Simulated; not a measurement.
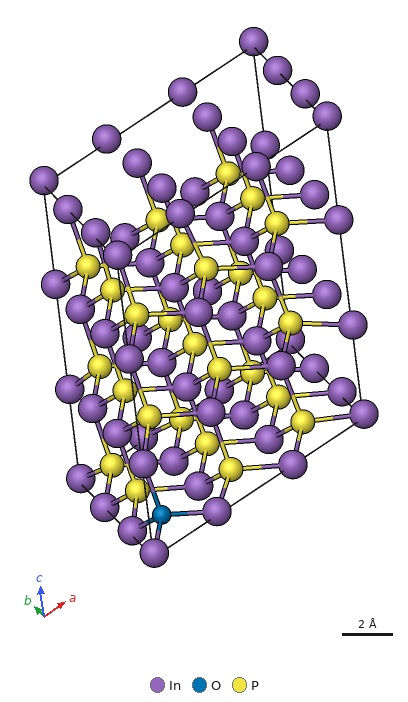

**Figure 1.** The structure as given in the input (ball-and-stick view of the cell of the calculation, seen slightly off an axis).

**Run report: In27P26O, single-point calculation (part 1 of 2)**

- system: In27P26O (defect cell, 54 atoms in the cell)
- method: DFT PBE, scalar-relativistic, plane waves, PAW, spin-polarised

The structure derives from an entry of the Crystallography Open Database.

**The input**
```yaml
crystal:
  lattice:
    - [0.0, 8.7915, 8.7915]
    - [8.7915, 0.0, 8.7915]
    - [8.7915, 8.7915, 0.0]
  atoms:
    - { symbol: In, position: [0.0083902036, 0.0087407756, 0.008442911] }
    - { symbol: In, position: [0.0083333851, 0.0087904976, 0.3076308102] }
    - { symbol: In, position: [0.0007569252, 0.0010841831, 0.6656679066] }
    - { symbol: In, position: [0.0085301217, 0.3075643853, 0.008589165] }
    - { symbol: In, position: [0.0015849754, 0.3323410374, 0.3321625166] }
    - { symbol: In, position: [0.0016050001, 0.3322978506, 0.6671852314] }
    - { symbol: In, position: [0.0007960385, 0.665700573, 0.0009453133] }
    - { symbol: In, position: [0.0016029446, 0.6675869273, 0.3320174375] }
    - { symbol: In, position: [0.0008226556, 0.6656866462, 0.6657529239] }
    - { symbol: In, position: [0.3073234628, 0.0087285148, 0.0085376402] }
    - { symbol: In, position: [0.3320134433, 0.0018294805, 0.3321875405] }
    - { symbol: In, position: [0.3320318817, 0.001831897, 0.6671561063] }
    - { symbol: In, position: [0.3321435933, 0.3324488317, 0.0014318396] }
    - { symbol: In, position: [0.3332772338, 0.3335621638, 0.3332015448] }
    - { symbol: In, position: [0.3321592045, 0.3324429075, 0.6672120736] }
    - { symbol: In, position: [0.332072978, 0.6675507798, 0.0014210562] }
    - { symbol: In, position: [0.3320635886, 0.6675935059, 0.3321783527] }
    - { symbol: In, position: [0.3328497615, 0.6669919035, 0.6667031976] }
    - { symbol: In, position: [0.6653230195, 0.0010570002, 0.0009994867] }
    - { symbol: In, position: [0.6672641136, 0.0018383886, 0.3320632406] }
    - { symbol: In, position: [0.665372494, 0.0010265603, 0.6658491906] }
    - { symbol: In, position: [0.6673219136, 0.332256594, 0.0014799732] }
    - { symbol: In, position: [0.6672854891, 0.3322884074, 0.3322138333] }
    - { symbol: In, position: [0.6667737571, 0.3330476771, 0.6667257003] }
    - { symbol: In, position: [0.6655307161, 0.6657578085, 0.000973209] }
    - { symbol: In, position: [0.666723505, 0.6669354222, 0.3329461939] }
    - { symbol: In, position: [0.6667362649, 0.6669181574, 0.6666552947] }
    - { symbol: O, position: [0.0830218774, 0.0833884981, 0.0833784728] }
    - { symbol: P, position: [0.0820361532, 0.0823702208, 0.4132835325] }
    - { symbol: P, position: [0.0820415227, 0.0823275455, 0.7555012766] }
    - { symbol: P, position: [0.0821691491, 0.4133031096, 0.0821525871] }
    - { symbol: P, position: [0.0829797871, 0.4170807293, 0.4166068701] }
    - { symbol: P, position: [0.0821717343, 0.4132840399, 0.7556518618] }
    - { symbol: P, position: [0.0820688147, 0.755924202, 0.0819975262] }
    - { symbol: P, position: [0.0820628472, 0.7559703891, 0.4131969139] }
    - { symbol: P, position: [0.0826761667, 0.7502665781, 0.7501255939] }
    - { symbol: P, position: [0.4128818808, 0.0824652947, 0.0821744858] }
    - { symbol: P, position: [0.4167143422, 0.0832786115, 0.4165856988] }
    - { symbol: P, position: [0.4129796076, 0.0824636543, 0.7555930837] }
    - { symbol: P, position: [0.4167396094, 0.4170018785, 0.0828768303] }
    - { symbol: P, position: [0.4166970109, 0.4170574259, 0.4166109821] }
    - { symbol: P, position: [0.4162575797, 0.4164833133, 0.7502544146] }
    - { symbol: P, position: [0.413006235, 0.7558807521, 0.0821699092] }
    - { symbol: P, position: [0.4161694044, 0.7506470099, 0.4161865781] }
    - { symbol: P, position: [0.4161798571, 0.7506358639, 0.7502384181] }
    - { symbol: P, position: [0.7555296915, 0.0822653328, 0.0820317773] }
    - { symbol: P, position: [0.7554645555, 0.0822991604, 0.4134260883] }
    - { symbol: P, position: [0.7499492689, 0.0828690349, 0.7502107919] }
    - { symbol: P, position: [0.7556916904, 0.4132399981, 0.0821676657] }
    - { symbol: P, position: [0.7503822272, 0.4164111756, 0.4162032796] }
    - { symbol: P, position: [0.7503996404, 0.4163937457, 0.750271485] }
    - { symbol: P, position: [0.7499863918, 0.7502819439, 0.0827704088] }
    - { symbol: P, position: [0.7503926841, 0.7506428942, 0.416108644] }
    - { symbol: P, position: [0.7500275704, 0.7502623594, 0.7501981786] }
magnetization:
  spin_polarized: true
basis:
  ecutwfc: 420
  fft_grid_basis: typed
kpoints:
  mp_grid: { grid: [1, 1, 1] }
hamiltonian:
  xc: pbe
  pseudopotentials: { kind: paw }
scf:
  occupations: { method: gaussian, width: 0.05 }
  n_extra_bands: 20
output:
  forces: true
  stress: false
  eigenvalues: true
  bader: false
  write_density: false
  volumetric_format: npy
  populations: true
  band_densities:
    - { e_range: [-0.25, 0.25] }
    - { e_range: [-1.2, 0.0] }
    - { e_range: [0.0, 1.2] }
    - { e_range: [-0.24, 0.0] }
    - { e_range: [-0.79, -0.63] }
    - { e_range: [1.02, 1.08] }
    - { e_range: [-1.11, -1.05] }
  dos:
    e_range: [-30, 8]
    de: 0.02
    method: { smearing: { sigma: 0.03, scheme: gaussian } }
    projected: { site_lists: { In: [In], O: [O], P: [P] } }
checkpoint:
  read: start.run
  write: ck
  compress: false
  write_wavefunctions: false
  write_every: 100000
```

Launch command:
```bash
dft run input.yaml --threads 8 --pin off --max-ram 16384MiB --backend cpu --events-out ev --progress --plain --runs-dir out
```

**Log**
```
Warning: checkpoint.read: spin seed differs: saved 9bbb9690d5af…, current fabeab18c3a5…; the loaded state replaces the seed-built initial guess (but the starting_ns of a DFT+U solve that opens without the state's occupation matrices), so the run may converge into the producing seed's basin, or, where the symmetry group that follows from this deck's starting moments and starting_ns does not hold the saved magnetisation, lose that magnetisation at its first build. Where atoms have moved since the state was saved, this difference can also decide whether moments are moved with them. A self-consistent run of this deck without the state starts from its starting moments and, under a DFT+U term, its starting_ns
scf.n_extra_bands = 20 over 244 filled bands (N_el = 487.0): the run solves 264 bands
Engine: dft, x86_64-unknown-linux-gnu
Pseudopotentials: kind: paw
Pseudopotential: In, paw, valence charge 13, recommended cutoff 420 eV (normal), In.paw
Pseudopotential: O, paw, valence charge 6, recommended cutoff 420 eV (normal), O.paw
Pseudopotential: P, paw, valence charge 5, recommended cutoff 420 eV (normal), P.paw
Functional definition: PBE
  parameter kappa = 0.804
  parameter beta = 0.06672455060314922
  exchange = pbe_x(kappa = kappa, mu = beta*pi^2/3)
  correlation = pbe_c(beta = beta)
Crystal: 54 atoms, lattice volume = 1358.998 Å³
Basis set: ecut = 420 eV, 26469 PW (Γ), exchange–correlation on 180×180×180 points (8 copies of the dense FFT grid, shifted against one another)
Bands: 264, of which v1, the nominal top of the filled ones, is band 244 counted from 1 (243 counted from 0)
Symmetry: 1 space group operations
Space group: P1 (ITA 1), of the structure as read, at distance tolerance 1.1e-4 Å
k-points: 1
Non-local potential: In, projectors of the file, l = 0: 2, l = 1: 2, l = 2: 2, l = 3: 2
Non-local potential: O, projectors of the file, l = 0: 2, l = 1: 2, l = 2: 1
Non-local potential: P, projectors of the file, l = 0: 2, l = 1: 2, l = 2: 2
PAW form: soft (Blöchl's): semilocal exchange-correlation on the pseudo side does not see the compensation charge
PAW one-centre angular grid: In, 590 points (default); XC on 64 Gauss nodes
PAW one-centre angular grid: O, 110 points (default); XC on 64 Gauss nodes
PAW one-centre angular grid: P, 110 points (default); XC on 64 Gauss nodes
Initial density: read from a saved state, or passed on in memory by an earlier SCF of this step, an earlier step, the calling program or the single point that the run made first
Stability of the state it starts from, as read at its close in the collinear treatment: not read negative (Ritz values of 1 − χ₀K, real part plus size of imaginary part, from 0.89 to 0.96, by its mixing steps under no symmetry); its run was given moments
Initial wavefunctions: pseudopotential atomic-orbital guess
Functional: x = pbe(κ = 0.804, μ = 0.2195149727645171), c = pbe(β = 0.06672455060314922)
iter 1 solved again at ethr=7.81e-8 eV; its pass at ethr=3.10e-3 eV (dr2=3.80e-4 eV) is discarded
SCF iter   1: F=—  HF=-171358.413799 eV  |F-HF|=—  |Δ(HF+E_count)|=         —  Δρ=2.21e-6 (↑2.11e-6 ↓2.21e-6)  dr2=4.20e-8  dr2_m=5.32e-8  M=0.007 μB ∫|m|=0.008 μB  β_m=0.30  ethr=7.81e-8  ⟨swp⟩=4.0  Hψ=4006  notcnv=0
eigensolver tolerance schedule: the retry pair's looser diagonalisation over-reported the residual by 9046.53 of it (diagonalisation noise at 0.30 of the residual, at the tolerance the schedule requests for it); recorded, not acted on — ethr = c·dr2/N_el stays at c = 1.0e-1
preconditioner: auto → Resta (q_TF=auto, 2.299 Å⁻¹)  ε∞=4.5  [insulator: Δε(μ)=1.082 eV  Ē_g=11.902 eV  σ=0.050 eV  W_gap=0.83  n_scr=282 (ndim 8)  ℏωp=22.2 eV  f_vac=0.025  D(μ)=42.40/eV (n_scr^D=330)  ε∞_Penn≈4.5]
spin=Collinear: Resta preconditioning applied to the charge; magnetization (m = ρ↑ − ρ↓) channel mixes plain (no charge-response kernel on spin).
SCF iter   2: F=—  HF=-171358.414636 eV  |F-HF|=—  |Δ(HF+E_count)|=   8.37e-4  Δρ=1.99e-6 (↑1.99e-6 ↓1.88e-6)  dr2=1.45e-8  dr2_m=4.49e-8  M=0.006 μB ∫|m|=0.007 μB  β_m=0.65  ethr=8.63e-12  ⟨swp⟩=9.0  Hψ=2126  notcnv=0
SCF iter   3: F=-171358.414636 eV  HF=-171358.414636 eV  |F-HF|=3.54e-8  |Δ(HF+E_count)|=   1.05e-7  Δρ=1.52e-6 (↑1.40e-6 ↓1.52e-6)  dr2=6.19e-9  dr2_m=2.59e-8  M=0.005 μB ∫|m|=0.006 μB  ethr=2.97e-12  ⟨swp⟩=2.0  Hψ=1626  notcnv=0
SCF 1 converged in 3 iterations: F = -171358.414636 eV  dr2 = 6.19e-9
  greatest PAW one-centre occupation: 0.983 electrons in one spin orbital (limit 2), on the In atom at site 9 (counted from 0), in its partial waves of l = 2
NSCF: frozen V_eff on 1 k-points
SCF converged after 3 iterations
Magnetization: 0.0048 μB (243.5024 up, 243.4976 down)
Absolute magnetization: 0.0055 μB (∫|ρ↑−ρ↓|, with the PAW one-centre terms)
Spin contamination: 0.0000 ħ² per cell (⟨S²⟩ above its minimum at these occupations)
Per-site moments (μB) at R_I (Å): [(2.2040072889378304e-6, 0.9389037496901839), (2.186921012435109e-6, 0.9390603809307321), (1.4657711055274145e-6, 1.0502916856941338), (2.149798153687403e-6, 0.9387403421976519), (6.3875499676912584e-6, 1.047000443441086), (6.3928001333474686e-6, 1.0469909935676844), (1.5384314489631045e-6, 1.0502987706708937), (6.37427164451134e-6, 1.0471989691236583), (1.527203091611894e-6, 1.0502393102953382), (2.11578005557051e-6, 0.9392662194601753), (6.373338568697249e-6, 1.0470213798671715), (6.377174026808824e-6, 1.0470764923572455), (6.400568339047961e-6, 1.047014238033289), (7.836109544415039e-6, 1.048065970654573), (6.401208688568067e-6, 1.0470324112591634), (6.385117208462844e-6, 1.0471358989458541), (6.38198511388155e-6, 1.0471218294237021), (6.096358818632486e-6, 1.0476056391280983), (1.5012344569829214e-6, 1.0501555948772539), (6.377546048994795e-6, 1.047204296857345), (1.498637161733236e-6, 1.0501103522051534), (6.404713135317042e-6, 1.047067546951171), (6.401012272371256e-6, 1.0470562786413633), (6.116283062039946e-6, 1.0476270864198796), (1.5672790817497417e-6, 1.0501550680792875), (6.091778599116792e-6, 1.0476149824863241), (6.097856157564004e-6, 1.0476258087926478), (3.9456931425452e-5, 0.9387403421976519), (0.00010212702147763572, 1.047000443441086), (0.0001020527093353453, 1.0469909935676844), (0.00010327666597812282, 1.047014238033289), (0.00012651201639809996, 1.0481242065964547), (0.00010307930874820538, 1.0470722295500277), (0.00010367525690217346, 1.0471358989458541), (0.0001035317606291972, 1.0471218294237021), (0.00013394360980600918, 1.0476056391280983), (0.00010252109740829587, 1.047061919542474), (0.00012598075496781587, 1.048065970654573), (0.00010216084087757898, 1.0470324112591634), (0.00012671891159045842, 1.048238322984729), (0.00012660179885286955, 1.0482373489082701), (0.00015687358516080875, 1.049008385065991), (0.000103739801188136, 1.047144942686529), (0.00015712020484606417, 1.049042288040137), (0.00015709953406321095, 1.0490114924718428), (0.00010257477837266766, 1.047067546951171), (0.0001022957534225911, 1.0470562786413633), (0.00013349127574768016, 1.0476270864198796), (0.0001035714125932665, 1.04728764060793), (0.00015704405928022803, 1.0490664209801488), (0.00015702015985979308, 1.0490468611371213), (0.00013400212691684672, 1.0476149824863241), (0.00015727163857207993, 1.049137225503835), (0.0001339024245987104, 1.0476258087926478)]
Free energy (F): -171358.414636 eV
Harris-Foulkes:  -171358.414636 eV  (|F-HF|=3.54e-8)
Internal energy: -171358.361637 eV  (E = F + TS)
E sigma→0 (E₀):  -171358.388137 eV
Entropy (-TS):   -0.052999 eV (-0.981 meV/atom)
Fermi energy:    6.983821 eV
--- Per-component energies (eV) ---
  E_band       = -1434.936640
  E_kinetic    = 8591.945618
  E_local      = -38384.655102  (includes V_loc(G=0)·N_el)
  E_nonlocal   = 10858.092063
  E_hartree    = 15162.350492
  E_xc         = -7480.698024
  E_vxc        = -4350.241744  (∫ρ·V_xc dr)
  E_paw        = -127177.812265  (= ΣΔE_a)
  E_vpaw       = -8474.788109  (= ΣTr[D̂ρ^β])
  E_aug_tail   = 0.003088  (compensation charges beyond the density's cutoff)
  E_ewald      = -32927.587508
  E_smearing   = -0.052999  (= −TS)
  E_closure    = 0.000000  (closes the sum)
  Σ components = -171358.414636   (vs F -171358.414636, Δ=0.00e0)
```

Timing: the run behind this (54 atoms in its input, 3 SCF iterations) took 26 s of wall time on 8 threads of Intel Xeon Platinum 8259CL (Skylake/Cascade Lake), with a peak memory of 3.7 GiB. The host was shared, and the program was a development build.
